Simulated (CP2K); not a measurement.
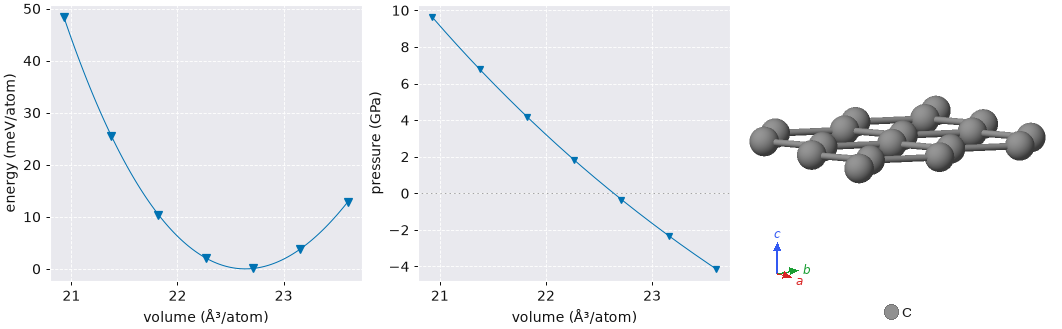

Plotted: energy and pressure against volume for C, space group P6/mmm (No. 191). The slab (repeated in the plane, vacuum cut away) is drawn beside the plot.

Cell as given: a = 2.456 Å, b = 2.456 Å, c = 8.524 Å, α = 90.00°, β = 90.00°, γ = 120.00°; 2 atoms.

Method: DFT in Gaussian orbitals with a plane-wave density, no spin polarisation; energies at scaled volumes of the given cell, shape and fractions fixed, counted from the fit's minimum, third-order Birch-Murnaghan fit (CP2K 2026.2). Level: PBE.

| setting | value |
| --- | --- |
| k mesh | 12×12×3 |
| occupations | Fermi–Dirac |
| smearing width | 0.05 eV |
| potentials | GTH PBE with UZH TZVP basis |
| density cutoff | 6123 eV |
| program settings | ngrids 5, basis sets C TZVP-MOLOPT-PBE-GTH-q4, cutoff ry 450 Ry, rel cutoff ry 60 Ry |

Q: How stiff is the solid, and where is its volume at rest?

A: A third-order Birch–Murnaghan fit gives V0 = 22.64 Å³/atom, B0 = 107 GPa and B′ = 3.5.

Q: How does the pressure vary with volume?

A: It falls from 9.62 GPa at volume 20.93 Å³/atom to −4.13 GPa at 23.60 Å³/atom, and changes sign near 22.64 Å³/atom.

Keep in mind: the atomic fractions, and in a volume scan the shape, are frozen while scaling, which makes layered, chain and framework solids too stiff.

The computed values:

| volume (Å³/atom) | energy (meV/atom) | pressure (GPa) |
| --- | --- | --- |
| 20.93 | 48.33 | 9.62 |
| 21.38 | 25.60 | 6.78 |
| 21.82 | 10.40 | 4.19 |
| 22.27 | 2.09 | 1.82 |
| 22.71 | 0.08 | −0.34 |
| 23.16 | 3.82 | −2.32 |
| 23.60 | 12.82 | −4.13 |

Run time: the PBE equation of state behind this (2 atoms in its input) took 84 s of wall time on one thread of Intel Xeon 6975P-C (Granite Rapids). The host was shared, so the time is rough.
